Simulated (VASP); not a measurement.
# A series of single points on HfC

System: HfC (4 atoms in the cell).
Method: Kohn-Sham DFT of a periodic cell, PBEsol, VASP PAW PBE potentials, recommended, no spin polarisation (VASP 6.6.1).

The 7 runs differ only in the geometry, by an even scaling of the cell at fixed fractional positions. The structure derives from a Materials Project entry.

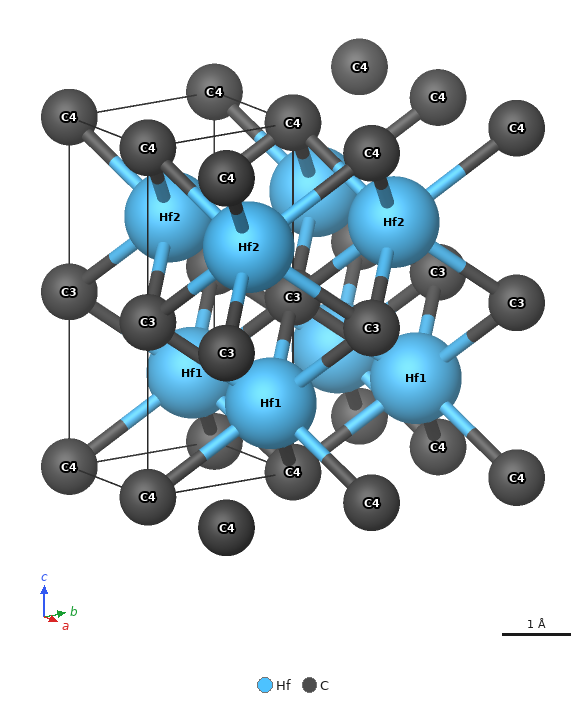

Figure 1. The structure of run 4 (ball-and-stick view of the cell of the calculation, repeated 2 × 2 × 1, seen slightly off an axis; atoms are numbered from 1 in the order of the input).

**INCAR of run 4**
```
PREC = Accurate ; ENCUT = 520
EDIFF = 1E-7 ; ISMEAR = -1
SIGMA = 0.05 ; LREAL = F
LASPH = T ; NELM = 60
ALGO = Normal ; ISIF = 2
LWAVE = F ; LCHARG = F
GGA = PS ; NBANDS = 22
```

**KPOINTS of run 4**
```
regular mesh
0
Gamma
  9 9 5
```

**POSCAR of run 4**
```
HfC
1.0
    3.3428660531      0.0000000000      0.0000000000
   -1.6714330265      2.8950069234      0.0000000000
    0.0000000000      0.0000000000      5.2027140000
Hf C
2 2
Direct
    0.3333333333      0.6666666667      0.2500000000
    0.6666666667      0.3333333333      0.7500000000
    0.0000000000      0.0000000000      0.5000000000
    0.0000000000      0.0000000000      0.0000000000
```

Command:
```bash
cat potpaw_PBE.64/Hf_pv/POTCAR potpaw_PBE.64/C/POTCAR > POTCAR
mpirun -np 1 vasp_std > vasp.out
```

Lattice vectors (Å) and fractional positions of run 4:
```
   3.342866    0.000000    0.000000
  -1.671433    2.895007    0.000000
   0.000000    0.000000    5.202714
Hf  0.333333  0.666667  0.250000
Hf  0.666667  0.333333  0.750000
C   0.000000  0.000000  0.500000
C   0.000000  0.000000  0.000000
```

Run 2 differs from it as follows:
```diff
-    3.3428660531      0.0000000000      0.0000000000
-   -1.6714330265      2.8950069234      0.0000000000
-    0.0000000000      0.0000000000      5.2027140000
+    3.2976866492      0.0000000000      0.0000000000
+   -1.6488433246      2.8558804119      0.0000000000
+    0.0000000000      0.0000000000      5.1323984344
```

**Results, with one run withheld**

| run | volume per atom (Å³) | free energy per atom, from the lowest run given (meV) | pressure (GPa) |
| --- | --- | --- | --- |
| 1 | 11.832 | 6.44 | 7.63 |
| 2 | 12.084 | ? | ? |
| 3 | 12.336 | 0.00 | −3.25 |
| 4 | 12.587 | 8.73 | −7.88 |
| 5 | 12.839 | 24.38 | −12.06 |
| 6 | 13.091 | 46.25 | −15.82 |
| 7 | 13.343 | 73.73 | −19.19 |

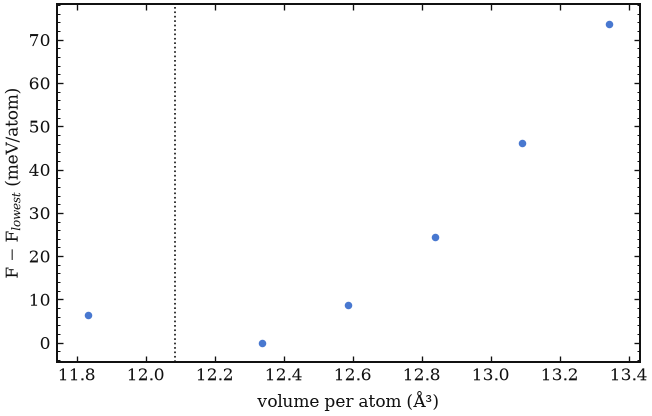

Figure 2. Free energy per atom of the runs given; the dotted line marks run 2.

Estimate the energy of run 2 from the others.

A cubic polynomial in V^(−2/3) (the Birch–Murnaghan form), fitted to the 6 runs given, misses them by at most 0.01 meV per atom. With x = V^(−2/3) − 0.18415 Å⁻², it reads F = 12.263 − 5785 x + 6.0139e+05 x² + 2.8872e+05 x³ (meV per atom). At run 2 it gives −1.06 meV per atom, and the run itself gives −1.05. The slope of the fit gives a pressure −dF/dV of 1.95 GPa there, and the run prints 1.91 GPa. The fit has its minimum at 12.176 Å³ per atom, where V d²F/dV² gives 253 GPa. Cell shape and fractional positions are held, so this is the stiffness under even scaling; the relaxed bulk modulus wasn't computed.

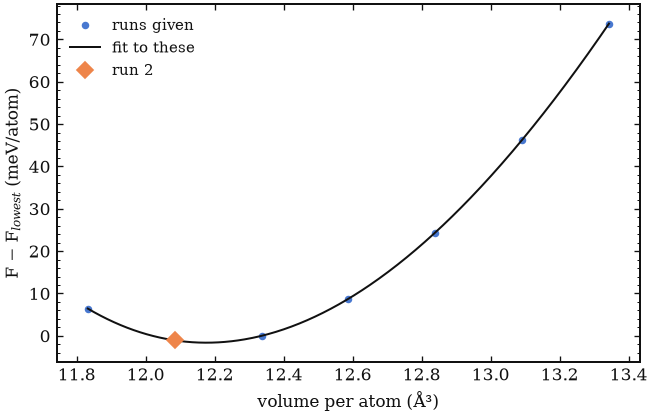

Figure 3. The fit and the withheld run.

**OSZICAR and lines of OUTCAR (run 2)**
```
N       E                     dE             d eps       ncg     rms          rms(c)
DAV:   1     0.854476768228E+02    0.85448E+02   -0.15505E+04  1584   0.126E+03
DAV:   2    -0.436707968519E+02   -0.12912E+03   -0.12361E+03  2014   0.285E+02
DAV:   3    -0.489403153764E+02   -0.52695E+01   -0.52033E+01  2032   0.423E+01
DAV:   4    -0.489935259116E+02   -0.53211E-01   -0.53165E-01  1922   0.462E+00
DAV:   5    -0.489942070099E+02   -0.68110E-03   -0.68100E-03  2142   0.451E-01    0.822E+01
DAV:   6    -0.438821786220E+02    0.51120E+01   -0.37662E+01  1874   0.221E+01    0.598E+01
DAV:   7    -0.437127828185E+02    0.16940E+00   -0.28481E+00  1802   0.778E+00    0.232E+01
DAV:   8    -0.436444404829E+02    0.68342E-01   -0.24381E-01  2040   0.257E+00    0.367E+00
DAV:   9    -0.436370443707E+02    0.73961E-02   -0.10363E-01  1844   0.132E+00    0.345E+00
DAV:  10    -0.436340821315E+02    0.29622E-02   -0.10676E-02  1966   0.530E-01    0.129E-01
DAV:  11    -0.436339547288E+02    0.12740E-03   -0.81702E-04  1928   0.165E-01    0.342E-01
DAV:  12    -0.436339422921E+02    0.12437E-04   -0.95105E-05  2004   0.407E-02    0.387E-02
DAV:  13    -0.436339427873E+02   -0.49523E-06   -0.23350E-06  1924   0.961E-03    0.133E-02
DAV:  14    -0.436339426774E+02    0.10991E-06   -0.29312E-07  1934   0.224E-03    0.320E-03
DAV:  15    -0.436339427038E+02   -0.26364E-07   -0.40772E-08  1224   0.784E-04
   1 F= -.43633943E+02 E0= -.43631374E+02  d E =-.513677E-02
[... from OUTCAR:]
  free energy    TOTEN  =       -43.63394270 eV
  energy without entropy =      -43.62880594  energy(sigma->0) =      -43.63137432
 E-fermi :   6.5148     XC(G=0): -12.6147     alpha+bet :-15.1879
  free  energy   TOTEN  =       -43.6339427038 eV
  energy  without entropy=      -43.6288059381  energy(sigma->0) =      -43.63137432
```

Notes: Spin–orbit coupling is left out, which matters for Hf.

Run times: 6 timed runs behind this (PBEsol equation of state; inputs of 4 atoms) took 22 to 53 s of wall time each (median 38 s), on one MPI rank of Intel Xeon Platinum 8375C (Ice Lake). The hosts were shared, so the times are rough.
